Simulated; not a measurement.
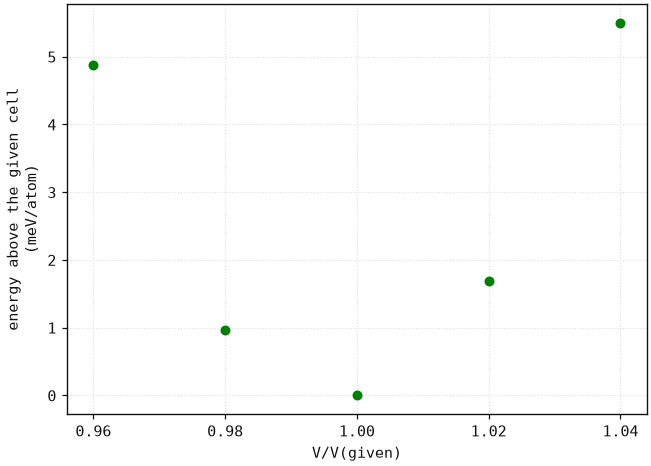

The picture above shows the energy above the given cell against V/V(given).

Calculation: plane-wave density functional theory, PAW datasets, Gaussian smearing 0.05 eV: equation of state, the given zero-pressure cell scaled in volume with shape and atoms relaxed. Level: PBEsol with D3(BJ), no spin polarisation. The state reached is without moments.

For which of these solids was it computed?
A. LaSi, Cmcm (No. 63), 23.5 Å³/atom
B. ZrSe₂, P-3m1 (No. 164), 22.7 Å³/atom
C. BN, F-43m (No. 216), 5.8 Å³/atom

B, ZrSe₂: energy above the given cell from 0.00 meV/atom to 5.50 meV/atom. The others give: BN, energy above the given cell from 0.00 meV/atom to 12.18 meV/atom; LaSi, energy above the given cell from 0.00 meV/atom to 8.72 meV/atom.

For LaSi, limits of the calculation: no spin-orbit coupling, which matters for these elements.

Cost: 15 of the runs behind this (inputs of 2 to 8 atoms) took 0.39 to 33 s of wall time each (median 3.5 s), on 4 to 8 threads of various Arm Neoverse and Intel Xeon processors. The hosts were shared, so the times are rough. The program was a development build.
